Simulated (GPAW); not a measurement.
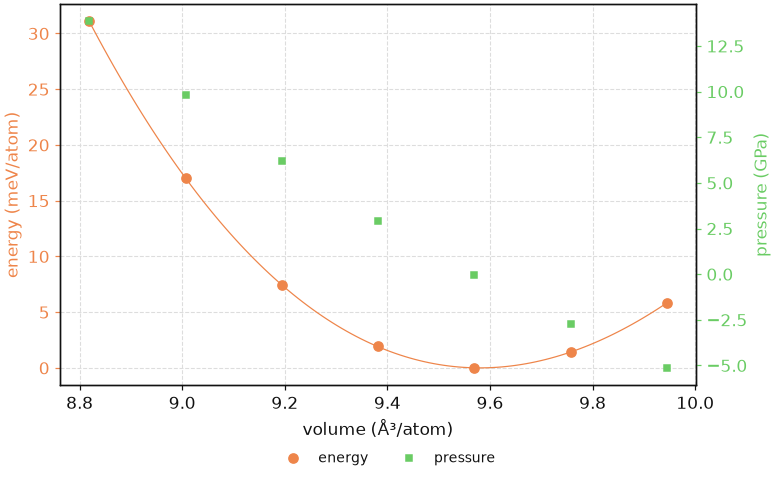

Plotted: energy and pressure against volume for MgO₂, space group Pa-3 (No. 205).

Cell as given: a = 4.829 Å, b = 4.829 Å, c = 4.829 Å, α = 90.00°, β = 90.00°, γ = 90.00°; 12 atoms.

Calculation (GPAW 26.7.0): PAW DFT in plane waves, on a grid or in atomic orbitals, no spin polarisation; energies at scaled volumes of the given cell, shape and fractions fixed, counted from the fit's minimum, third-order Birch-Murnaghan fit. Level: revPBE with D3(BJ).

k mesh 4×4×4; occupations Fermi–Dirac; smearing width 0.05 eV; potentials GPAW PAW data sets (gpaw data 1.2.1); wave cutoff 800 eV; program settings basis pw.

Tabulate the plotted points.

| volume (Å³/atom) | energy (meV/atom) | pressure (GPa) |
| --- | --- | --- |
| 8.8189 | 31.07 | 13.84 |
| 9.0065 | 17.03 | 9.82 |
| 9.1942 | 7.43 | 6.20 |
| 9.3818 | 1.92 | 2.92 |
| 9.5694 | −0.01 | −0.04 |
| 9.7571 | 1.42 | −2.72 |
| 9.9447 | 5.82 | −5.14 |

Note: coarse k mesh; the atomic fractions, and in a volume scan the shape, are frozen while scaling, which makes layered, chain and framework solids too stiff.

Run time: the revPBE+D3(BJ) equation of state behind this (12 atoms in its input) took 11 min on one thread of Arm Neoverse V2. The host was shared with other jobs, which can slow a run.
